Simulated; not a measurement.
**Run report: TiO, single-point calculation**

The run: single-point calculation of TiO (P6₃/mmc, 4 atoms in the cell). Method and program: DFT r2SCAN, scalar-relativistic, plane waves, PAW, no spin polarisation.

The structure derives from a Materials Project entry. It belongs to a series of runs on one base structure; here: kmesh: [24, 24, 10] Gamma-centred. Figures and captions count atoms from 1; the log counts them from 0 in places.

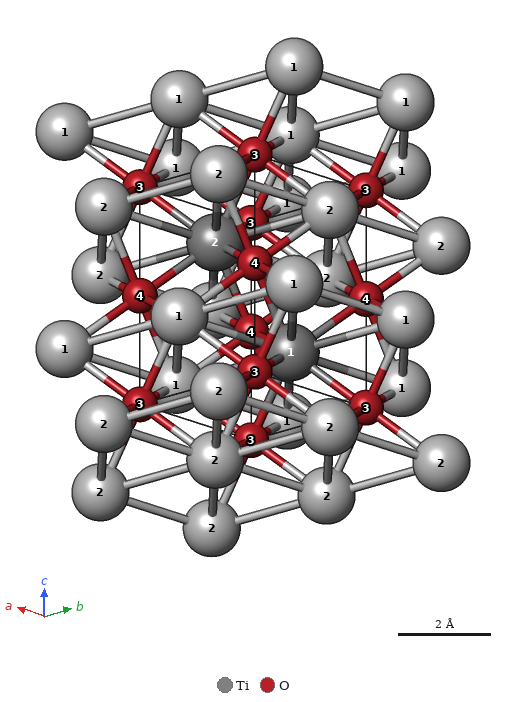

Figure 1. The structure as given in the input (ball-and-stick view of the cell of the calculation, seen at an oblique angle; neighbours outside the cell are drawn fainter; atoms are numbered from 1 in the order of the input). An atom can appear more than once, as a periodic image.

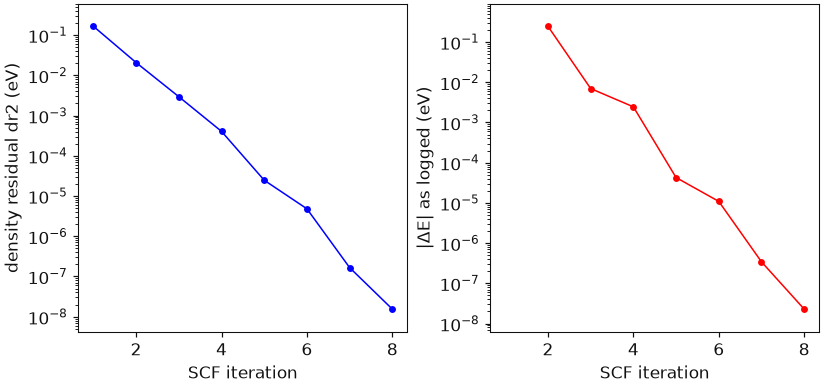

Figure 2. Convergence of the self-consistent field: density residual dr2 and size of the energy change against the SCF iteration. The residual falls at every step.

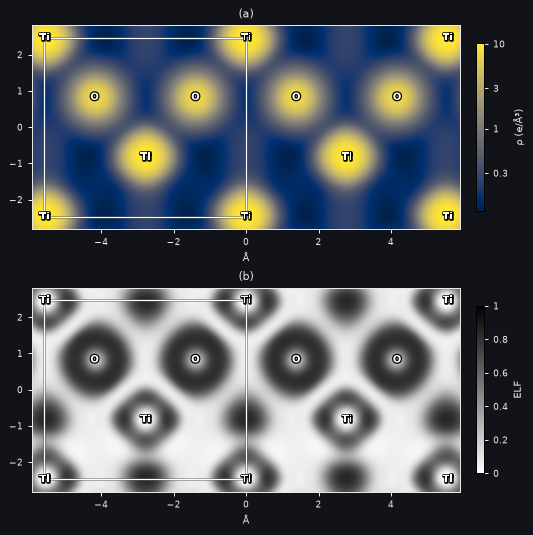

Figure 3. (a) valence pseudo-density; (b) electron localisation function on the (110) plane of the conventional cell. Ti–O (2.16 Å): ρ is about 0.4 e/Å³ halfway; the ELF is about 0.10 at the midpoint; a polar contact without a shared pair, in a metal. Away from the nuclei the density in this plane falls to 0.11 e/Å³ at its lowest. The strong features right at Ti lie inside the PAW spheres (semicore, d or f shells) and say nothing about bonding. The fields are those of the smooth PAW valence density.

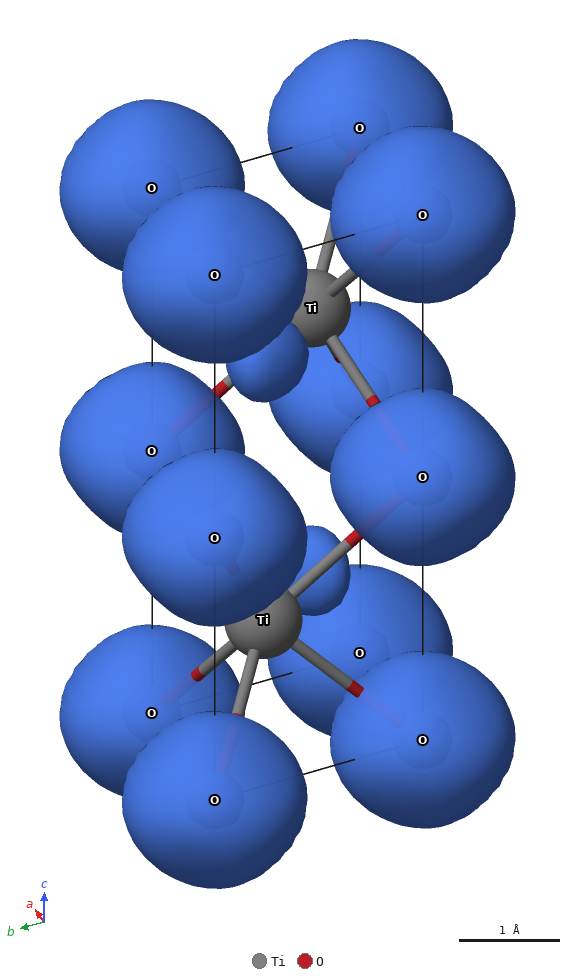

Figure 4. Isosurface of the ELF at 0.6 (blue), seen at an oblique angle. Only the valence region is drawn (cores and ρ < 0.01 e/Å³ removed). Sticks mark near contacts. The outline is the cell set on symmetry axes. Values along some short contacts: Ti–O (2.16 Å): the ELF is about 0.10 at the midpoint; a polar contact without a shared pair, in a metal. Ti–Ti (2.85 Å): the ELF is about 0.25 at the midpoint; no localised pair between them.

The input and output of the run follow.

**The input**
```yaml
crystal:
  lattice:
    - [2.8516080131, 0.0, 0.0]
    - [-1.4258040066, 2.469564981, 0.0]
    - [0.0, 0.0, 5.567503]
  atoms:
    - { symbol: Ti, position: [0.3333333333, 0.6666666667, 0.25] }
    - { symbol: Ti, position: [0.6666666667, 0.3333333333, 0.75] }
    - { symbol: O, position: [0.0, 0.0, 0.0] }
    - { symbol: O, position: [0.0, 0.0, 0.5] }
basis:
  ecutwfc: 500
kpoints:
  mp_grid: { grid: [24, 24, 10] }
hamiltonian:
  xc: r2scan
scf:
  occupations: { method: gaussian, width: 0.1 }
output:
  forces: true
  stress: true
  eigenvalues: true
  write_density: true
  write_potential: true
  elf: true
  volumetric_format: npy
```

Command:
```bash
dft run input.yaml --threads 1 --pin off --max-ram 2560MiB --backend cpu --events-out ev --progress --plain --runs-dir out
```

**What the program printed**
```
Engine: dft, x86_64-unknown-linux-gnu
Pseudopotentials: kind: paw
Pseudopotential: Ti, paw, valence charge 12, recommended cutoff 500 eV (meta_gga), Ti.paw
Pseudopotential: O, paw, valence charge 6, recommended cutoff 500 eV (meta_gga), O.paw
Functional definition: r2SCAN
  parameter k0 = 0.174
  parameter k1 = 0.065
  parameter a1 = 4.9479
  exchange = r2scan_x(k0 = k0, k1 = k1, a1 = a1)
  correlation = r2scan_c
Crystal: 4 atoms, lattice volume = 39.208 Å³
Basis set: ecut = 500 eV, 1005 PW (Γ), exchange–correlation on 96×96×180 points (64 copies of the dense FFT grid, shifted against one another)
Bands: 22, of which v1, the nominal top of the filled ones, is band 18 counted from 1 (17 counted from 0)
Symmetry: 24 space group operations
Space group: P63/mmc (ITA 194), of the structure as read, at distance tolerance 3.4e-5 Å
k-points: 366 of 5760
Non-local potential: Ti, projectors of the file, l = 0: 3, l = 1: 2, l = 2: 3, l = 3: 1
Non-local potential: O, projectors of the file, l = 0: 2, l = 1: 2, l = 2: 1
PAW form: soft (Blöchl's): semilocal exchange-correlation on the pseudo side does not see the compensation charge
PAW frozen core: Ti, regenerated for the run's functional (the file was generated under x = pbe(κ = 0.804, μ = 0.2195149727645171), c = pbe(β = 0.06672455060314922))
PAW frozen core: O, regenerated for the run's functional (the file was generated under x = pbe(κ = 0.804, μ = 0.2195149727645171), c = pbe(β = 0.06672455060314922))
PAW one-centre angular grid: Ti, 590 points (default); XC on 160 Gauss nodes
PAW one-centre angular grid: O, 302 points (default); XC on 160 Gauss nodes
Initial density: superposition of atomic densities (neutral atoms: chi_scale 0, normalization atom), corrected by the library's trained network
Initial wavefunctions: pseudopotential atomic-orbital guess
Functional: x = r2scan, c = r2scan; τ floored in thin density (d = 2e-4 eV/Å³)
SCF iter   1: F=—  HF=-6151.233336 eV  |F-HF|=—  |Δ(HF+E_count)|=         —  Δρ=2.38e-2  dr2=1.66e-1  dr2_τ=1.96e-1  ethr=1.77e-3  ⟨swp⟩=4.7  Hψ=34502  notcnv=0
preconditioner: auto → Kerker (q_TF=auto, 2.690 Å⁻¹)  [metal: Δε(μ)=0.038 eV  Ē_g=10.938 eV  σ=0.100 eV  W_gap=0.21  n_scr=10 (ndim 8)  ℏωp=26.5 eV  f_vac=0.000  D(μ)=0.35/eV (n_scr^D=2)]
SCF iter   2: F=—  HF=-6151.480152 eV  |F-HF|=—  |Δ(HF+E_count)|=   2.47e-1  Δρ=1.10e-2  dr2=2.08e-2  dr2_τ=3.19e-3  ethr=4.60e-4  ⟨swp⟩=2.0  Hψ=16131  notcnv=0
SCF iter   3: F=—  HF=-6151.487132 eV  |F-HF|=—  |Δ(HF+E_count)|=   6.98e-3  Δρ=4.60e-3  dr2=2.95e-3  dr2_τ=3.99e-4  ethr=5.77e-5  ⟨swp⟩=2.2  Hψ=10765  notcnv=0
SCF iter   4: F=—  HF=-6151.489585 eV  |F-HF|=—  |Δ(HF+E_count)|=   2.45e-3  Δρ=1.17e-3  dr2=4.05e-4  dr2_τ=3.73e-5  ethr=8.19e-6  ⟨swp⟩=2.0  Hψ=11086  notcnv=0
SCF iter   5: F=—  HF=-6151.489628 eV  |F-HF|=—  |Δ(HF+E_count)|=   4.27e-5  Δρ=2.82e-4  dr2=2.47e-5  dr2_τ=3.48e-6  ethr=1.13e-6  ⟨swp⟩=2.0  Hψ=11713  notcnv=0
SCF iter   6: F=—  HF=-6151.489639 eV  |F-HF|=—  |Δ(HF+E_count)|=   1.09e-5  Δρ=1.12e-4  dr2=4.81e-6  dr2_τ=1.78e-7  ethr=6.86e-8  ⟨swp⟩=2.0  Hψ=11038  notcnv=0
SCF iter   7: F=—  HF=-6151.489638 eV  |F-HF|=—  |Δ(HF+E_count)|=   3.42e-7  Δρ=1.99e-5  dr2=1.66e-7  dr2_τ=4.38e-9  ethr=1.34e-8  ⟨swp⟩=2.0  Hψ=10960  notcnv=0
SCF iter   8: F=-6151.489638 eV  HF=-6151.489638 eV  |F-HF|=7.21e-9  |Δ(HF+E_count)|=   2.28e-8  Δρ=5.89e-6  dr2=1.54e-8  dr2_τ=6.92e-10  ethr=2.78e-10  ⟨swp⟩=7.7  Hψ=44808  notcnv=0
SCF 1 converged in 8 iterations: F = -6151.489638 eV  dr2 = 1.54e-8
  greatest PAW one-centre occupation: 1.003 electrons in one spin orbital (limit 2), on the Ti atom at site 1 (counted from 0), in its partial waves of l = 1
SCF converged after 8 iterations
Free energy (F): -6151.489638 eV
Harris-Foulkes:  -6151.489638 eV  (|F-HF|=7.21e-9)
Internal energy: -6151.488091 eV  (E = F + TS)
E sigma→0 (E₀):  -6151.488865 eV
Entropy (-TS):   -0.001547 eV (-0.387 meV/atom)
Fermi energy:    16.908722 eV
--- Per-component energies (eV) ---
  E_band       = -237.452438
  E_kinetic    = 905.608102
  E_local      = -1813.574427  (includes V_loc(G=0)·N_el)
  E_nonlocal   = 110.607494
  E_hartree    = 722.503432
  E_xc         = -336.096553
  E_vxc        = -481.085354  (∫ρ·V_xc dr)
  E_paw        = -2434.551171  (= ΣΔE_a)
  E_vpaw       = -435.490231  (= ΣTr[D̂ρ^β])
  E_aug_tail   = 0.002231  (compensation charges beyond the density's cutoff)
  E_vtau       = 31.472453  (kinetic-family band-sum trace: ∫τ·v_τ [+ j·A + Jᵃ·Aᵃ] dr)
  E_ewald      = -3305.416402
  E_core_change = -0.570796  (= ΣΔE_core)
  E_smearing   = -0.001547  (= −TS)
  E_closure    = -0.000000  (closes the sum)
  Σ components = -6151.489638   (vs F -6151.489638, Δ=0.00e0)
--- Forces (eV/Å), atoms counted from 1 ---
  atom   1  Ti    -0.00000000    -0.00000000     0.00000000
  atom   2  Ti     0.00000000     0.00000000     0.00000000
  atom   3  O      0.00000000    -0.00000000     0.00000000
  atom   4  O      0.00000000     0.00000000     0.00000000
  max |Σ_I F_I| component: 1.85e-17 eV/Å
--- Stress (GPa, compression-positive) ---
       -5.744337      -0.000000       0.000000
       -0.000000      -5.744337       0.000000
        0.000000       0.000000      -4.502301
  P = ⅓ Tr σ = -5.3303 GPa (-53.303 kbar)
--- Band table (eV; the first three rows and the last of 366) ---
  k-point 0: bands = ["-43.2904", "-43.2483", "-18.9518", "-18.4749", "-18.1145", "-18.1145", "-18.1023", "-18.1023", "-6.2543", "-4.9916", "7.1997", "10.7962", "10.7962", "11.2724", "11.2724", "11.3043", "14.8220", "16.8224", "16.8224", "16.8908", "18.0860", "18.0860"]
  k-point 1: bands = ["-43.2894", "-43.2493", "-18.9407", "-18.4872", "-18.1141", "-18.1141", "-18.1026", "-18.1026", "-6.2252", "-5.0250", "7.2743", "10.8046", "10.8046", "11.1288", "11.2565", "11.2565", "14.9495", "16.8670", "16.8670", "16.8682", "18.1031", "18.1031"]
  k-point 2: bands = ["-43.2864", "-43.2523", "-18.9084", "-18.5227", "-18.1133", "-18.1133", "-18.1034", "-18.1034", "-6.1408", "-5.1213", "7.4934", "10.6809", "10.8296", "10.8296", "11.2120", "11.2120", "15.2566", "16.7984", "16.9951", "16.9951", "18.1280", "18.1280"]
  k-point 365: bands = ["-43.1428", "-43.1428", "-18.6472", "-18.6472", "-18.6239", "-18.6239", "-18.4444", "-18.4444", "-4.9919", "-4.9919", "8.3056", "8.3056", "9.4427", "9.4427", "9.6778", "9.6778", "16.4866", "16.4866", "18.4381", "18.4381", "19.0478", "19.0478"]
```

**Results in brief**

| quantity | value |
| --- | --- |
| outcome | converged |
| space group (tolerance 0.01 Å) | P6₃/mmc (194) |
| electrons treated | 36 |
| free energy | −6151.4896 eV |
| Fermi energy | 16.909 eV |
| gap on the k-point mesh | none (metallic) |
| pressure | −5.33 GPa |
| largest force (length of the vector) | under 0.001 eV/Å |
| hardware | 1 thread of Intel Xeon @ 2.50GHz (Skylake/Cascade Lake), 189 GiB of memory available, shared host |
| wall time | 85 s |
| peak memory | 0.69 GiB |

**Remarks**

The cell is under a tension of 5.3 GPa at this level, so it is not at its volume of zero pressure.
